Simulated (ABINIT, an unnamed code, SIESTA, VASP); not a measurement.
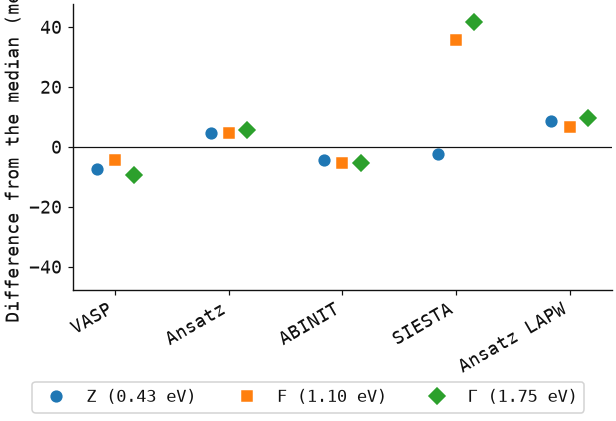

Lowest conduction level at each named k point, counted from the valence-band top at Z, for InSe, space group P1, 4 atoms in the cell, atoms moved at random, drawn with an rms of 0.05 Å; a = 8.75 Å, b = 8.75 Å, c = 8.75 Å, α = 26.43°, β = 26.43°, γ = 26.43°. Five runs by four programs used PBEsol (no spin polarisation, no spin-orbit coupling) on the same cell and 8×8×8 k mesh. The plot shows each result less the median of the plane-wave and all-electron runs, which the legend gives. In reduced coordinates of the cell that was run, Z is (0.5, 0.5, 0.5) and F is (0.5, 0.5, 0).

Q: How well do the programs agree?

A: The plane-wave and all-electron programs (unnamed code, VASP, unnamed-code LAPW and ABINIT) agree within 20 meV at these points; their potentials differ as well, also in the shells treated as valence. SIESTA departs by up to +42 meV (at Γ).

```
    program          kind  valence electrons  Z (eV)  F (eV)  Γ (eV)
       VASP   plane waves                 38   0.427   1.095   1.736
    unnamed   plane waves                 58   0.439   1.104   1.751
     ABINIT   plane waves                 38   0.430   1.094   1.740
     SIESTA   local basis                 58   0.432   1.135   1.787
unnamed-code LAPW  all-electron                  –   0.443   1.106   1.755
```

Settings. VASP PAW PBE potentials, release 64 (In_d, Se), 520 eV cutoff, Fermi-Dirac smearing of 0.05 eV (VASP). Unnamed-code PAW, 420 eV cutoff, Fermi-Dirac smearing of 0.05 eV (unnamed code). JTH PAW PBE v2.0, 599 eV cutoff, Fermi-Dirac smearing of 0.05 eV (ABINIT 10.8.3 (patched build)). PseudoDojo 0.4 standard (PBEsol files), Fermi-Dirac smearing of 0.05 eV (SIESTA 5.4.2). all-electron LAPW, Fermi-Dirac smearing of 0.05 eV (unnamed code).

Spin-orbit coupling is left out, which matters for In and Se. LDA, GGA and most meta-GGA functionals understate gaps. The unnamed code, VASP and ABINIT: the PAW data sets were made with another functional. SIESTA: the basis of atomic orbitals isn't converged, which shifts gaps and empty levels.

Wall-clock times with 4 atoms in the input: PBEsol single point in the unnamed code (2 runs), 71 s to 6.2 min each on 1 to 2 threads. The times give a sense of scale. The hosts were shared, and the unnamed code was a development build.
